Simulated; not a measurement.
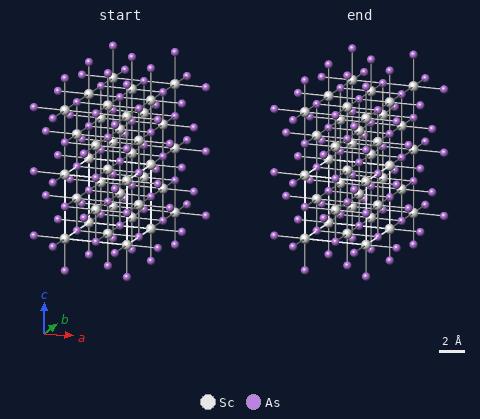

The structure of a crystal of ScAs (set up in Fm-3m) before (left) and after (right) a relaxation, at one scale.

The picture is a ball-and-stick view of the conventional cell (4 times the calculation's cell), repeated 1 × 2 × 2 with one cell outlined, seen slightly off an axis. Lengths and directions refer to the drawn axes.

Computed with DFT PBE+D3(BJ), scalar-relativistic, plane waves, PAW.

Input
```yaml
crystal:
  lattice:
    - [0.0, 2.74112749, 2.74112749]
    - [2.74112749, 0.0, 2.74112749]
    - [2.74112749, 2.74112749, 0.0]
  atoms:
    - { symbol: Sc, position: [0.0, 0.0, 0.0] }
    - { symbol: As, position: [0.5, 0.5, 0.5] }
basis:
  ecutwfc: 420
kpoints:
  mp_grid: { grid: [18, 18, 18] }
hamiltonian:
  xc: pbe
  dispersion: d3bj
scf:
  occupations: { method: gaussian, width: 0.1 }
output:
  forces: true
  stress: true
  eigenvalues: true
relax:
  adjacent_minimum: "off"
  f_tol: 0.01
  max_steps: 80
  cell: { stress_tol: 0.05 }
```

Launched with:
```bash
dft run input.yaml --threads 1 --pin off --max-ram 2048MiB --backend cpu --events-out ev --progress --plain --runs-dir out
```

### What changed between the two?

The atoms keep their places relative to the cell (all moves are under 0.005 Å). The drawn cell changes as follows: a = b = c 5.482 → 5.408 Å (−1.4 %); the volume changes by −4.0 %. Among the contacts that change: Sc1–As2 2.741 → 2.704 Å. The space group stays Fm-3m (No. 225). The energy falls by 18.9 meV per cell of the calculation in 3 accepted moves (4 points after the start). All forces vanish by symmetry, so only the cell relaxes. The pressure goes from −3.52 to −0.01 GPa. The SCF was repeated once at an unchanged geometry on a basis and grid sized afresh for the cell, which shifted the energy by 0.3 meV per cell of the calculation at most. The run took 37 s on 1 thread of Arm Neoverse V1, with other jobs on the host, peak memory 0.42 GiB.
